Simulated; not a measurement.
YPt₃ (space group Pm-3m, No. 221): a calculation's input that goes back to an entry of the Crystallography Open Database (an earlier step may have relaxed or displaced it).

```
Y Pt
1.0
     4.07610    0.00000    0.00000
     0.00000    4.07610    0.00000
     0.00000    0.00000    4.07610
Y Pt
1 3
Direct
  0.00000 0.00000 0.00000
  0.00000 0.50000 0.50000
  0.50000 0.00000 0.50000
  0.50000 0.50000 0.00000
```

Bonds are taken as Pt–Pt below 3.2 Å; Y is left out of the net, as the electropositive filling of the structure. Atoms with one bond or none are removed and atoms with two bonds are replaced by edges, until no such atom is left.

What net does this leave?

The result is a uninodal 8-connected, three-periodic net: Pt is an 8-connected node. It is the reo net, known from the oxygen array of ReO3. It is a single net, without interpenetration.

| node | links | point symbol | coordination sequence |
| --- | --- | --- | --- |
| Pt | 8 | 3⁸·4⁸·5⁸·6⁴ | 8 30 68 126 180 |

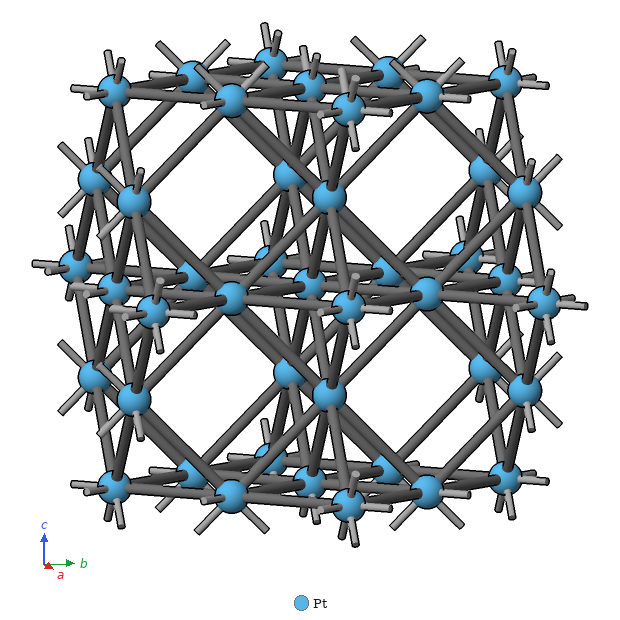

Nodes are coloured by topological kind. Edges to nodes outside the piece are drawn as stubs.

Time and hardware: the run behind this (4 atoms in its input) took 2.1 min on one thread (processor not recorded). The program was a development build.
